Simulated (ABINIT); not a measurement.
**Optical-spectrum calculation of BiTe (part 1 of 2)**

- system: BiTe (Fm-3m, 2 atoms in the cell)
- method: Kohn-Sham DFT of a periodic cell, PBE, PseudoDojo NC SR PBE v0.4.1 standard, no spin polarisation (ABINIT 10.8.3)

The structure derives from an entry of the Crystallography Open Database.

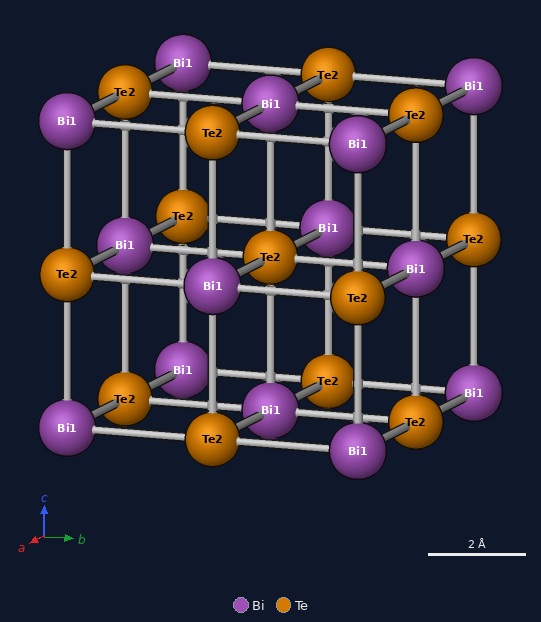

The structure (ball-and-stick view of the cell 4 times as large as that of the calculation, set on its symmetry axes, seen slightly off an axis; atoms are numbered from 1 in the order of the input). An atom can appear more than once, as a periodic image. Near neighbours in the periodic cell (some may lie outside the picture): Bi has 6 Te at 3.23 to 3.24 Å; Te has 6 Bi at 3.23 to 3.24 Å.

## The input
```
# Datasets
ndtset 3

# Pseudopotentials
pp_dirpath "./"
pseudos "Bi.upf, Te.upf"

# Structure
acell 3*1.0 Angstrom
rprim
     0.0000000000     3.2350000000     3.2350000000
     3.2350000000     0.0000000000     3.2350000000
     3.2350000000     3.2350000000     0.0000000000
ntypat 2
znucl 83 52
natom 2
typat 1 2
xred
            0.0            0.0            0.0
            1/2            1/2            1/2

# Plane-wave basis
ecut 35.0

# k points
ngkpt 6 6 6
nshiftk 4
shiftk
     0.5000000000     0.5000000000     0.5000000000
     0.5000000000     0.0000000000     0.0000000000
     0.0000000000     0.5000000000     0.0000000000
     0.0000000000     0.0000000000     0.5000000000
istwfk *1

# Exchange and correlation
ixc 11

# Bands and occupations
occopt 3
tsmear 0.05 eV

# SCF cycle
nstep 80

# Output
iomode 3
prteig 0
prtebands 0

# Dataset 1: ground state
nband1 20
tolvrs1 1.0e-12
prtden1 1
prtwf1 0
kptopt1 1

# Dataset 2: empty bands at fixed density
iscf2 -3
getden2 1
nband2 28
nbdbuf2 4
tolwfr2 1.0e-12
nstep2 120
prtden2 0
kptopt2 1

# Dataset 3: wave functions and velocity matrix elements in the full zone
optdriver3 8
wfk_task3 "wfk_optics_fullbz"
getwfk3 2
nband3 24
kptopt3 1
prtevk3 1
inclvkb3 2
```

## File optic.abi
```
&FILES
 ddkfile_1 = 'runo_DS3_1_EVK.nc',
 ddkfile_2 = 'runo_DS3_2_EVK.nc',
 ddkfile_3 = 'runo_DS3_3_EVK.nc',
 wfkfile = 'runo_DS3_WFK.nc'
/
&PARAMETERS
 broadening = 0.001837,
 domega = 0.002,
 maxomega = 0.8,
 scissor = 0.000000,
 tolerance = 0.002
/
&COMPUTATIONS
 num_lin_comp = 1,
 lin_comp = 11,
 num_nonlin_comp = 0
/
```

Machine: 1 thread of Arm Neoverse V2, 24 GiB of memory available, shared host.

Command:
```bash
abinit run.abi > log 2>&1
optic optic.abi > optic.log 2>&1
```

## Log
```
.Version 10.8.3 of ABINIT
 DATASET    1 : space group Fm -3 m (#225); Bravais cF (face-center cubic)
================================================================================
 Values of the parameters that define the memory need for DATASET  1.
     intxc =       0    ionmov =       0      iscf =       7    lmnmax =       6
     lnmax =       6     mgfft =      48  mpssoang =       3    mqgrid =    3001
     natom =       2  nloc_mem =       1    nspden =       1   nspinor =       1
    nsppol =       1      nsym =      48    n1xccc =    2501    ntypat =       2
    occopt =       3   xclevel =       2
       mpw =        4551          nfft =      110592          nkpt =          28
================================================================================
================================================================================

 DATASET    2 : space group Fm -3 m (#225); Bravais cF (face-center cubic)
================================================================================
 Values of the parameters that define the memory need for DATASET  2.
     intxc =       0    ionmov =       0      iscf =      -3    lmnmax =       6
     lnmax =       6     mgfft =      48  mpssoang =       3    mqgrid =    3001
     natom =       2  nloc_mem =       1    nspden =       1   nspinor =       1
    nsppol =       1      nsym =      48    n1xccc =    2501    ntypat =       2
    occopt =       3   xclevel =       2
       mpw =        4551          nfft =      110592          nkpt =          28
================================================================================
================================================================================

 DATASET    3 : space group Fm -3 m (#225); Bravais cF (face-center cubic)
================================================================================
 Values of the parameters that define the memory need for DATASET  3.
     intxc =       0    ionmov =       0      iscf =       7    lmnmax =       6
     lnmax =       6     mgfft =      48  mpssoang =       3    mqgrid =    3001
     natom =       2  nloc_mem =       1    nspden =       1   nspinor =       1
    nsppol =       1      nsym =      48    n1xccc =    2501    ntypat =       2
    occopt =       3   xclevel =       2
       mpw =        4551          nfft =      110592          nkpt =          28
================================================================================
================================================================================

--------------------------------------------------------------------------------
------------- Echo of variables that govern the present computation ------------
--------------------------------------------------------------------------------
 -outvars: echo values of preprocessed input variables --------
            acell      1.8897261259E+00  1.8897261259E+00  1.8897261259E+00 Bohr
              amu      2.08980370E+02  1.27600000E+02
             ecut      3.50000000E+01 Hartree
           getden1          0
           getden2          1
           getden3          0
           getwfk1          0
           getwfk2          0
           getwfk3          2
             iscf1          7
             iscf2         -3
             iscf3          7
              ixc          11
           jdtset        1    2    3
         kptrlatt        6   -6    6     -6    6    6     -6   -6    6
          kptrlen      7.33591682E+01
            natom           2
            nband1         20
            nband2         28
            nband3         24
           nbdbuf1          0
           nbdbuf2          4
           nbdbuf3          0
           ndtset           3
            ngfft          48      48      48
             nkpt          28
            nstep1         80
            nstep2        120
            nstep3         80
             nsym          48
           ntypat           2
           occopt           3
        optdriver1          0
        optdriver2          0
        optdriver3          8
           prtden1          1
           prtden2          0
           prtden3          1
        prtebands           0
           prteig           0
           prtevk1          0
           prtevk2          0
           prtevk3          1
            prtwf1          0
            prtwf2          1
            prtwf3          1
            rprim      0.0000000000E+00  3.2350000000E+00  3.2350000000E+00
                       3.2350000000E+00  0.0000000000E+00  3.2350000000E+00
                       3.2350000000E+00  3.2350000000E+00  0.0000000000E+00
           shiftk      5.00000000E-01  5.00000000E-01  5.00000000E-01
          spgroup         225
           tolvrs1     1.00000000E-12
           tolvrs2     0.00000000E+00
           tolvrs3     0.00000000E+00
           tolwfr1     0.00000000E+00
           tolwfr2     1.00000000E-12
           tolwfr3     0.00000000E+00
           tsmear      1.83746611E-03 Hartree
            typat      1  2
         wfk_task1          0
         wfk_task2          0
         wfk_task3          7
           xangst      0.0000000000E+00  0.0000000000E+00  0.0000000000E+00
                       3.2350000000E+00  3.2350000000E+00  3.2350000000E+00
            xcart      0.0000000000E+00  0.0000000000E+00  0.0000000000E+00
                       6.1132640173E+00  6.1132640173E+00  6.1132640173E+00
             xred      0.0000000000E+00  0.0000000000E+00  0.0000000000E+00
                       5.0000000000E-01  5.0000000000E-01  5.0000000000E-01
            znucl       83.00000   52.00000

================================================================================

 chkinp: Checking input parameters for consistency, jdtset=   1.

 chkinp: Checking input parameters for consistency, jdtset=   2.

 chkinp: Checking input parameters for consistency, jdtset=   3.

================================================================================
== DATASET  1 ==================================================================

--- !DatasetInfo
iteration_state: {dtset: 1, }
dimensions: {natom: 2, nkpt: 28, mband: 20, nsppol: 1, nspinor: 1, nspden: 1, mpw: 4551, }
cutoff_energies: {ecut:  35.0, pawecutdg:  -1.0, }
electrons: {nelect:   3.10000000E+01, charge:   0.00000000E+00, occopt:   3.00000000E+00, tsmear:   1.83746611E-03, }
meta: {optdriver: 0, ionmov: 0, optcell: 0, iscf: 7, paral_kgb: 0, }
...

 Exchange-correlation functional for the present dataset will be:
  GGA: Perdew-Burke-Ernzerhof functional - ixc=11
  J.P.Perdew, K.Burke, M.Ernzerhof, PRL 77, 3865 (1996)

 Real(R)+Recip(G) space primitive vectors, cartesian coordinates (Bohr,Bohr^-1):
 R(1)=  0.0000000  6.1132640  6.1132640  G(1)= -0.0817894  0.0817894  0.0817894
 R(2)=  6.1132640  0.0000000  6.1132640  G(2)=  0.0817894 -0.0817894  0.0817894
 R(3)=  6.1132640  6.1132640  0.0000000  G(3)=  0.0817894  0.0817894 -0.0817894
 Unit cell volume ucvol=  4.5692977E+02 bohr^3
 Angles (23,13,12)=  6.00000000E+01  6.00000000E+01  6.00000000E+01 degrees

 getcut: wavevector=  0.0000  0.0000  0.0000  ngfft=  48  48  48
         ecut(hartree)=     35.000   => boxcut(ratio)=   2.08475

--- Pseudopotential description ------------------------------------------------
- pspini: atom type   1  psp file is ./Bi.upf
  83.00000  15.00000  171031                  znucl, zion, pspdat
12 -101130 2 -1 1490                          pspcod,pspxc,lmax,lloc,mmax
     nproj     2     2     2

- pspini: atom type   2  psp file is ./Te.upf
  52.00000  16.00000  171031                  znucl, zion, pspdat
12 -101130 2 -1 1294                          pspcod,pspxc,lmax,lloc,mmax
     nproj     2     2     2

   2.47306066E+03                                ecore*ucvol(ha*bohr**3)
--------------------------------------------------------------------------------

================================================================================

--- !BeginCycle
iteration_state: {dtset: 1, }
solver: {iscf: 7, nstep: 80, nline: 4, wfoptalg: 0, }
tolerances: {tolvrs: 1.00E-12, }
...

     iter   Etot(hartree)      deltaE(h)  residm     vres2
 ETOT  1  -186.77966292584    -1.868E+02 2.039E-01 2.584E+01
 ETOT  2  -186.91382544429    -1.342E-01 4.257E-03 9.899E+00
 ETOT  3  -186.91513487652    -1.309E-03 1.377E-03 7.346E-01
 ETOT  4  -186.91522846355    -9.359E-05 8.694E-04 1.020E-02
 ETOT  5  -186.91522911222    -6.487E-07 3.222E-04 4.095E-03
 ETOT  6  -186.91522978522    -6.730E-07 1.601E-04 1.008E-05
 ETOT  7  -186.91522978619    -9.691E-10 5.221E-05 5.786E-07
 ETOT  8  -186.91522978627    -8.214E-11 8.198E-05 1.286E-08
 ETOT  9  -186.91522978627    -2.643E-12 4.867E-05 1.128E-09
 ETOT 10  -186.91522978628    -5.684E-13 7.415E-05 7.913E-13

 At SCF step   10       vres2   =  7.91E-13 < tolvrs=  1.00E-12 =>converged.

 Cartesian components of stress tensor (hartree/bohr^3)
  sigma(1 1)= -2.33186057E-05  sigma(3 2)=  0.00000000E+00
  sigma(2 2)= -2.33186057E-05  sigma(3 1)=  0.00000000E+00
  sigma(3 3)= -2.33186057E-05  sigma(2 1)=  0.00000000E+00
```

Run time: the ABINIT run behind this (2 atoms in its input) took 4.5 min of wall time on one thread of Arm Neoverse V2. The machine was shared, so the time is rough.
